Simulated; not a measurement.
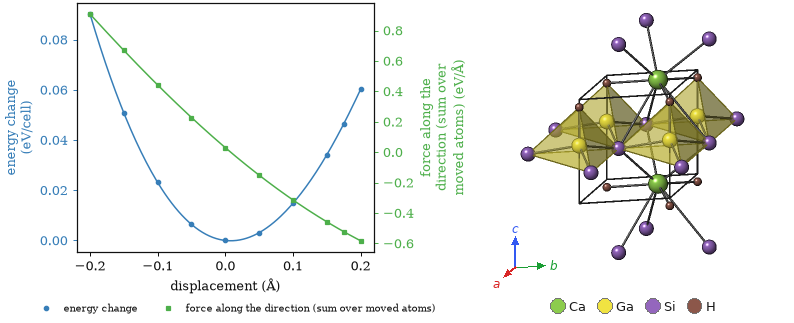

How it was computed, with an electronic-structure code: all atoms of one element of a crystal moved along a line, all else fixed, by plane-wave density functional theory with PAW datasets, free energies less that of the undisturbed cell; scalar-relativistic. Level: PBEsol, no spin polarisation.

wave cutoff 420 eV; k mesh 12×12×8; occupations Gaussian; smearing width 0.03 eV; k shift (0, 0, 0) (mesh steps); start as given; moved element Si; direction (0, 0, 1) (Cartesian unit vector).

Structure:
```yaml
crystal:
  lattice:
    - [4.09110, 0.00000, 0.00000]
    - [-2.04555, 3.54300, 0.00000]
    - [0.00000, 0.00000, 4.76280]
  atoms:
    - { symbol: Ca, position: [0.33333, 0.66667, 0.00000] }
    - { symbol: Ga, position: [0.00000, 0.00000, 0.55680] }
    - { symbol: Si, position: [0.66667, 0.33333, 0.43370] }
    - { symbol: H, position: [0.00000, 0.00000, 0.92500] }
```

Figure. Energy change and force along the direction (sum over moved atoms) against displacement for CaGaSiH, space group P3m1 (No. 156). The cell is drawn beside the plot.

The energy rises on both sides of the starting structure, which is therefore the lowest of these points. The energy change is 0.0902 eV/cell at displacement −0.200 Å and 0.0602 eV/cell at 0.200 Å; the lowest computed point is at displacement 0.000 Å (0.0000 eV/cell), and no other minimum shows. The force along the direction (sum over moved atoms) falls from 0.91 eV/Å at displacement −0.200 Å to −0.58 eV/Å at 0.200 Å, and changes sign near 0.008 Å. The harmonic force constant k (E = k x²/2 near the start) is 3.8 eV/Å².

Limits of the calculation: reference crystal is not relaxed.

Timing: 10 of the runs behind this (PBEsol single point; inputs of 4 atoms) took 15 to 16 s of wall time each (median 16 s), on one thread of Arm Neoverse V1 or Arm Neoverse V2. Launch command: `dft run input.yaml --threads 1 --pin off --max-ram 2560MiB --backend cpu --events-out ev --progress --plain --runs-dir out`. The hosts were shared, and the program was a development build.
